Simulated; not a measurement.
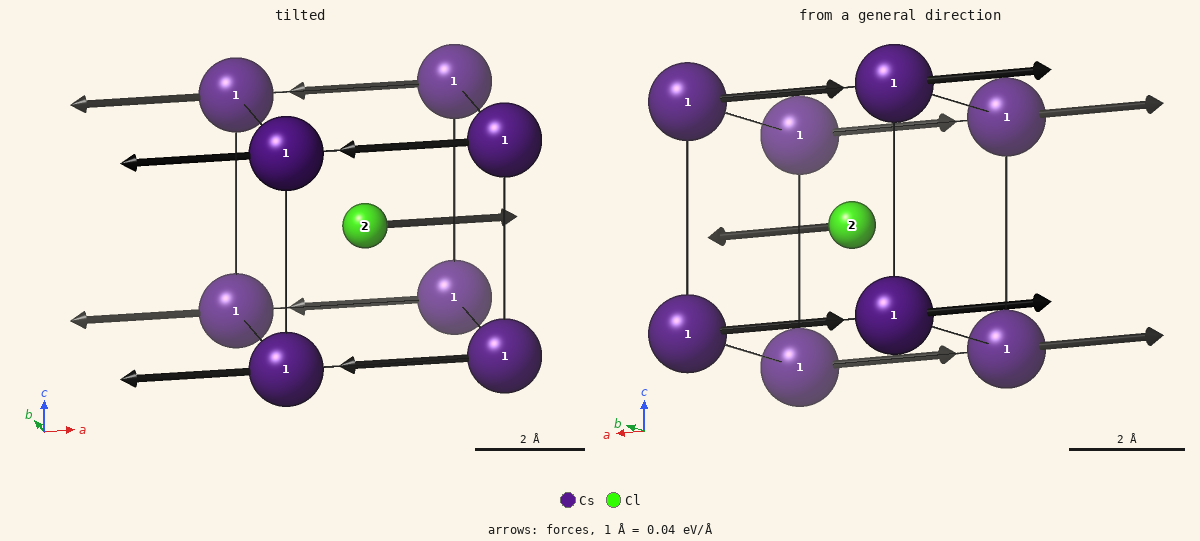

The figure gives a spheres-only picture of the atoms, viewed slightly off an axis and from a general direction. The frame is the simulation cell; atoms at its boundary are shown with their periodic copies. The arrows are the computed forces on the atoms.

System: CsCl. Theory: DFT r2SCAN, scalar-relativistic, plane waves, PAW. Numerical settings: an energy cutoff of 500 eV, Brillouin-zone sampling on a 6×6×6 mesh, Gaussian smearing of 0.05 eV, no spin polarisation.

### Is the structure at rest?

No. The atoms still feel forces of up to about 0.1 eV/Å, above a usual threshold of 0.01 to 0.03 eV/Å.

### Name the atom under the greatest force.

Cs1 and Cl2, about 0.1 eV/Å.

Origin of the cell: a structure as deposited in the Crystallography Open Database. The cell was then strained or its atoms displaced on purpose. It went into a calculation with the program.

Run time: the r2SCAN single point behind this (2 atoms in its input) took 5.2 s on one thread (processor not recorded). The program was a development build.
